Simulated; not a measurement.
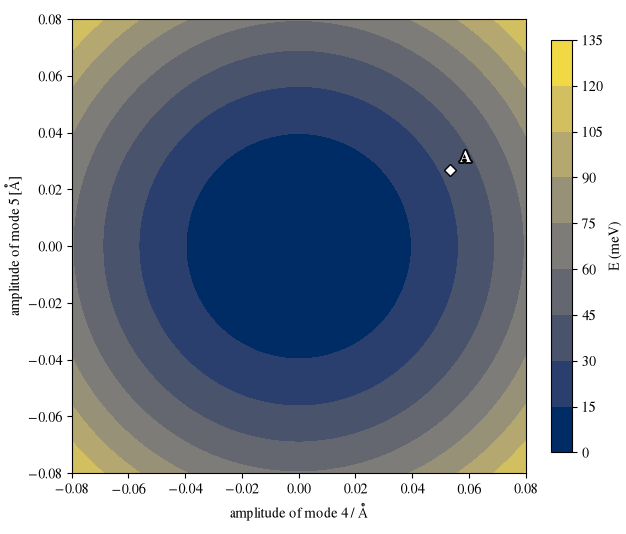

FeCo3 (Pm-3m, No. 221; 4 atoms in the cell). The energy is mapped over two normal modes frozen in (zone-centre modes of the 4-atom cell of this scan). The first coordinate is: amplitude of mode 4 (213 cm⁻¹), largest displacement; the second: amplitude of mode 5 (213 cm⁻¹), largest displacement. Nothing is relaxed (the cell and all other modes fixed). The scan uses a 7 × 7 grid; 10 points were computed and 39 follow by symmetry. Points are written as (first, second). All energies are given in meV per cell relative to the lowest grid point. The electronic state followed may not be the lowest one. The calculation used DFT LDA, scalar-relativistic, plane waves, PAW. Settings: cutoff 520 eV, k-mesh 12×12×12, gaussian smearing 0.15 eV, spin-polarised.

Drawn: filled contours, the point A. Between grid points the surface is interpolated.

Is A at rest? If not, where is it pushed?

A, at (0.053 Å, 0.027 Å), is not a stationary point. The computed force is 1000 meV for each Å towards smaller values of the first coordinate and 500 meV for each Å towards smaller values of the second coordinate.

PAW datasets: the set soft_1.

A run of the calculation behind this (4 atoms in its input) needed 29 min (wall time) on 4 threads of Arm Neoverse V1. Command: `dft run input.yaml --threads 4 --pin off --max-ram 8192MiB --backend cpu --events-out ev --progress --plain --runs-dir out`. The host was shared, and the program was a development build.
